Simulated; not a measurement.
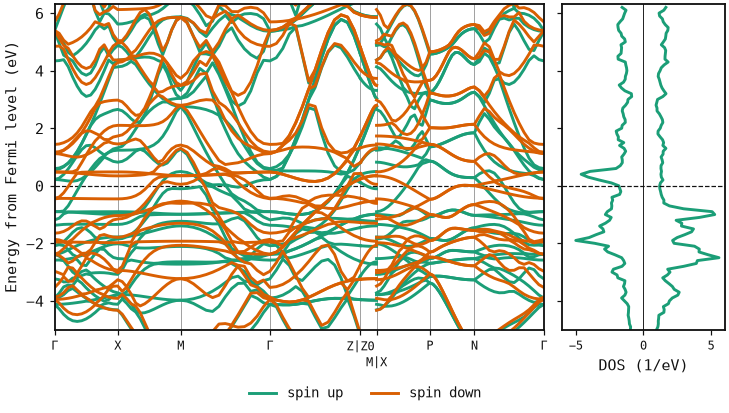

Band structure and density of states. Energies are counted from the Fermi level. Spin-down states are drawn negative.

Q: Which system does the plot belong to?
A. AlCr₂C, space group P6_3/mmc (No. 194), 8 atoms in the cell; PBE, no spin polarisation
B. FeGe₂, space group I4/mcm (No. 140), 6 atoms in the cell; LDA
C. Ge₈Se₁₅, space group P1, 23 atoms in the cell; PBE
D. ZnSiP₂, space group I-42d (No. 122), 8 atoms in the cell; PBE

A: B. A metal: bands cross the Fermi level along this path. At X the nearest levels lie 0.46 eV below and 0.34 eV above the Fermi level. A body-centred tetragonal lattice: the path Γ–X–M–Γ–Z|Z0–M|X–P–N–Γ runs through the special points of its Brillouin zone. The two spin channels differ: the cell has a net moment of 2.2 μB, with spin up in the majority.

Method: DFT LDA, scalar-relativistic, plane waves, PAW, spin-polarised, 10×10×10 k mesh, 420 eV cutoff.

The cell is at −10 GPa in this functional.

Wall-clock times: PBE single point (3 runs, 8 to 23 atoms), 59 s to 2.8 min each on 2 to 4 threads; LDA single point (6 atoms), 2.9 min on 2 threads. They ran on Arm Neoverse V1 or Arm Neoverse V2. The times give a sense of scale, and aren't a controlled comparison. The hosts were shared, and the program was a development build.
